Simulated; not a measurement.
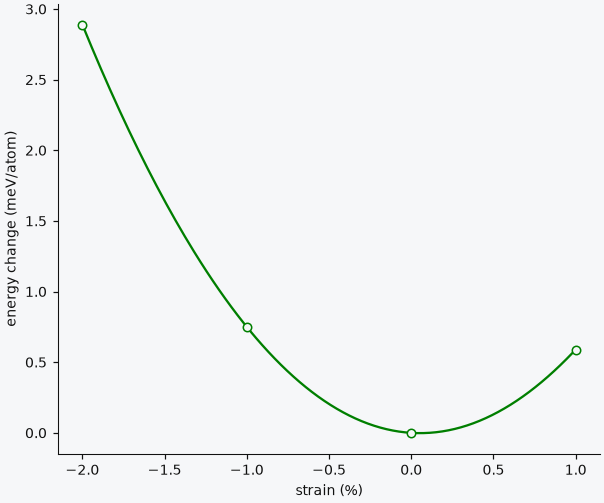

The plot gives the computed energy change against strain for Y, space group P6_3/mmc (No. 194).

Structure:
```
CELL_PARAMETERS angstrom
3.68221 0.00000 0.00000
-1.84111 3.18889 0.00000
0.00000 0.00000 5.69696
ATOMIC_POSITIONS crystal
Y 0.33333 0.66667 0.25000
Y 0.66667 0.33333 0.75000
```

Calculation: energy, stress and cell of a relaxed crystal along a series of strains, atoms and what the cell freedom names relaxed within the symmetry; stress is positive in compression; plane waves with PAW datasets, Γ-centred k mesh; energies extrapolated to zero smearing. Level: r2SCAN, no spin polarisation.

- wave cutoff: 500 eV
- k mesh: 18×18×10
- occupations: Gaussian
- smearing width: 0.1 eV
- strain kind: uniaxial along a
- cell freedom: lengths b and c free, angles held

From this curve and the settings, what does the calculation give for the volume change, c/a and stress xx at the same points?

The volume change rises from −0.98 % at strain −2 % to 0.54 % at 1 %. The c/a falls from 1.5842 at strain −2 % to 1.5290 at 1 %. The stress xx falls from 1.35 GPa at strain −2 % to −0.61 GPa at 1 %, and changes sign near 0 %.

| strain (%) | volume change (%) | c/a | stress xx (GPa) |
| --- | --- | --- | --- |
| −2 | −0.98 | 1.5842 | 1.35 |
| −1 | −0.48 | 1.5655 | 0.68 |
| 0 | 0.00 | 1.5472 | 0.04 |
| 1 | 0.54 | 1.5290 | −0.61 |

Wall times with 2 atoms in the input: r2SCAN single point, 11 s; r2SCAN cell relaxation (3 runs), 3.1 to 3.3 min each. They ran on one thread of Intel Xeon 6975P-C (Granite Rapids). Launch command: `dft run input.yaml --threads 1 --pin off --max-ram 2560MiB --backend cpu --events-out ev --progress --plain --runs-dir out`. This isn't a like-for-like benchmark. The hosts were shared with other jobs. The program was a development build.
